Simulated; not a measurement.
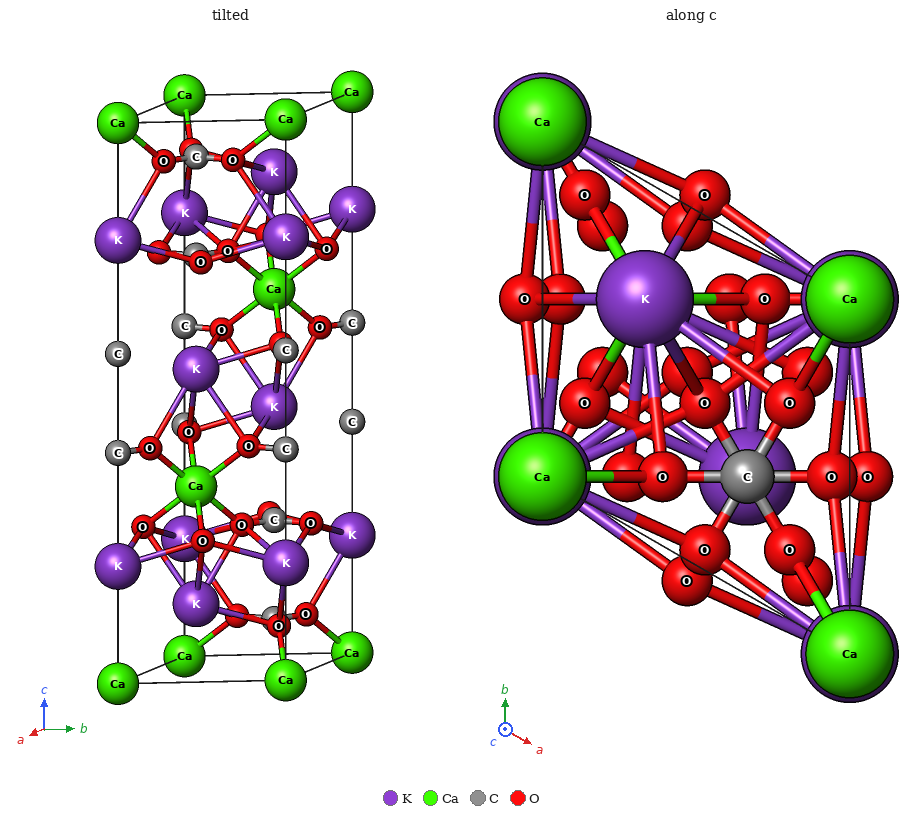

Ball-and-stick model, viewed slightly off an axis and along the c axis. Lines trace the edges of the conventional unit cell. Cell: a = 5.39 Å, b = 5.39 Å, c = 18.20 Å, α = 90.00°, β = 90.00°, γ = 120.00°.

The geometry is that of a structure as deposited in the Crystallography Open Database, scaled to 100.7 % of the listed volume, without relaxation. It went into a calculation with the program.

What can be read from this drawing?

Answer. Formula: K₂CaC₂O₆. The atoms follow space group R-3m (No. 166); the Bravais lattice is rhombohedral (trigonal R). In the cell are 6 K, 3 Ca, 6 C, 18 O, which makes 3 formula units. The coordination shell of K holds nine O at about 2.8 to 3.0 Å. The neighbours of Ca are six O in an octahedral arrangement at about 2.3 Å. C bonds to three O in a trigonal planar arrangement at about 1.3 Å. O is linked to three K, one Ca and one C (about 2.8 to 3.0 Å to K, 2.3 Å to Ca, 1.3 Å to C). With all bonds counted the structure is a three-dimensional framework. Leaving out the bonds to Ca and K, what remains is separate CO3 groups.

All computed values are from the program, DFT, PAW plane waves, r2SCAN. Settings: a basis cut at 500 eV, k-points about 0.23 Å⁻¹ apart, Fermi-Dirac smearing of 0.1 eV, no spin polarisation.

What is the band gap, if any?

Answer. An insulator at this level, with a gap of 5.08 eV on the k-mesh.

How charged are the atoms, by the Bader scheme?

Answer. K +0.87 e; Ca +1.66 e; C +2.36 e; O -1.35 e.

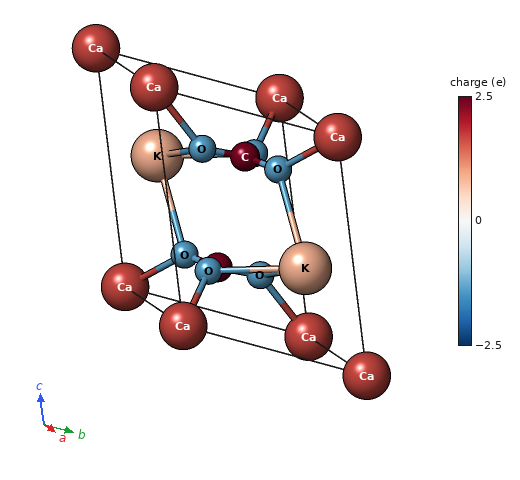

The atoms coloured by those charges. The run's cell of 11 atoms is drawn, so axes and origin can differ from the first picture.

Does this geometry sit at a stationary point of the energy?

Answer. No. The largest force is 0.17 eV/Å, on C. The pressure is -0.4 GPa, so the cell would contract. The stress isn't hydrostatic: its largest component is 0.8 GPa in size.

Time and hardware: the run behind this (11 atoms in its input) took 1.9 min of wall time on one thread (processor not recorded). The program was a development build.
